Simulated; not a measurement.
Here is a crystal structure:

```
Pt Hf
1.0
     5.63158    0.00000    0.00000
    -2.81579    4.87709    0.00000
     0.00000    0.00000    9.20078
Pt Hf
12 4
Direct
  0.50000 0.00000 0.00000
  0.50000 0.50000 0.50000
  0.00000 0.50000 0.00000
  0.50000 0.00000 0.50000
  0.50000 0.50000 0.00000
  0.00000 0.50000 0.50000
  0.83300 0.66600 0.25000
  0.16700 0.83300 0.75000
  0.33400 0.16700 0.25000
  0.16700 0.33400 0.75000
  0.83300 0.16700 0.25000
  0.66600 0.83300 0.75000
  0.33333 0.66667 0.25000
  0.66667 0.33333 0.75000
  0.00000 0.00000 0.00000
  0.00000 0.00000 0.50000
```

Interpret the file: composition, symmetry and coordination.

The material is HfPt3. The symmetry is that of P6_3/mmc (No. 194), on a primitive hexagonal lattice. Counting shared atoms by their share gives 4 Hf, 12 Pt, or 16 atoms. Pt is coordinated by eight Pt and four Hf (2.81 to 2.82 Å to Pt, 2.82 Å to Hf). Every Hf atom has twelve Pt at 2.82 Å as neighbours. The bonds build a three-dimensional framework.

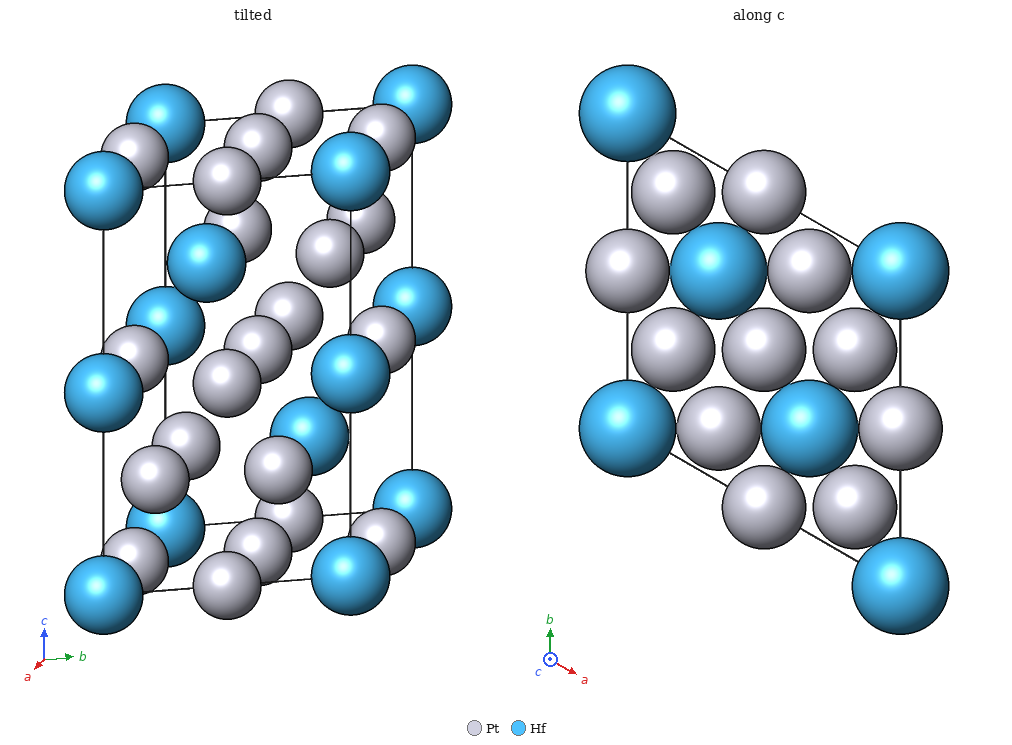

Spheres-only representation of a periodic structure, projected slightly off an axis and along the c axis. One conventional unit cell is framed, with atoms on its boundary repeated.

Where the cell comes from: a structure as deposited in the Crystallography Open Database, scaled to 99.8 % of the listed volume. No relaxation was applied. It was the input of a calculation with the program.

The run behind this (16 atoms in its input) took 3.2 min (wall time) on one thread (processor not recorded). The program was a development build.
